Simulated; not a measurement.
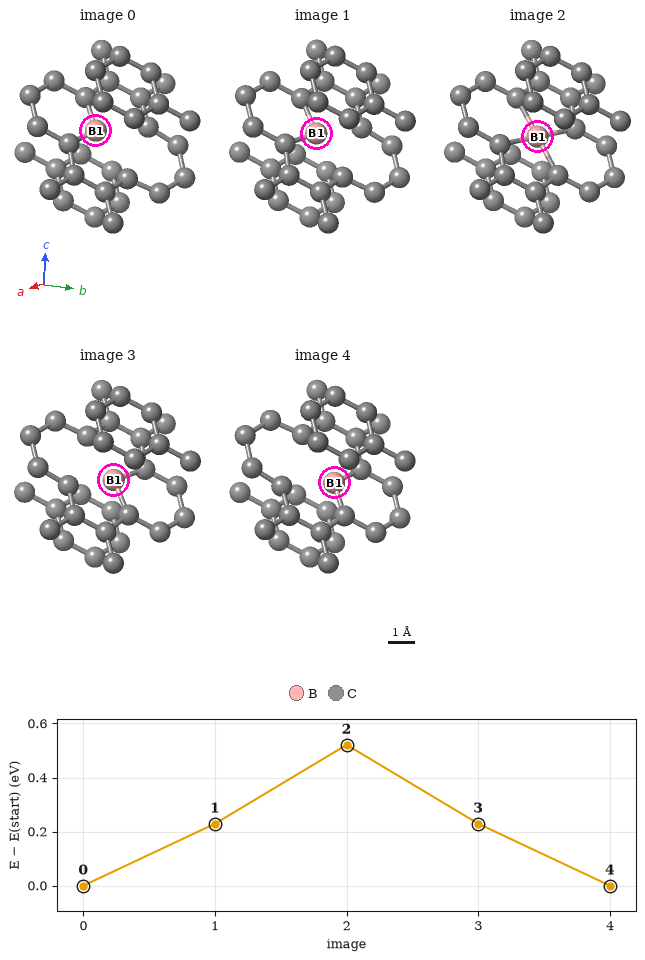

NEB run on a defect cell of composition BC30 (31 atoms in the cell). Images are numbered from 0 (start) to 4 (end). A ball-and-stick model of the atoms within 4.1 Å of the middle of the path, seen slightly off an axis. The moving atom is ringed, with any periodic copies. Bonds to atoms that aren't drawn are left out.

These are results of DFT PBE+D3(BJ), scalar-relativistic, plane waves, PAW, not measurements. Run with plane-wave cutoff 420 eV; k-point mesh 2 × 2 × 2; Gaussian smearing 0.02 eV; spin collinear; 3 movable images; climbing image.

Describe the mechanism and the energy profile.

Answer. The barrier is about 0.52 eV in both directions, with image 2 at the top; the ends have the same energy. The B atom travels furthest, 1.05 Å from end to end, along [−1 2 −1], on a straight line. At the highest image its nearest neighbour (C) is 1.81 Å away, against 1.52 Å at the start, and the surrounding atoms stand up to 0.09 Å off the mean of their end positions. Breaking: 2 B–C (1.52 → 2.30–2.31 Å). Forming: 2 B–C (2.30–2.31 → 1.52 Å). The band converged in 6 iterations. The largest component of the band force went from 1.8 to 0.015 eV/Å. The climbing image converged on the top of the path. Its curvatures weren't checked.

Limits of the set-up: the k-point mesh may be coarse for a cell with partly filled bands; the periodic images lie only 6.6 Å apart, so the values are limited by the cell's size.

Cost: 3.4 min on 4 threads of Intel(R) Xeon(R) Platinum 8488C (Sapphire Rapids), on a shared host, peak memory 1.7 GiB.
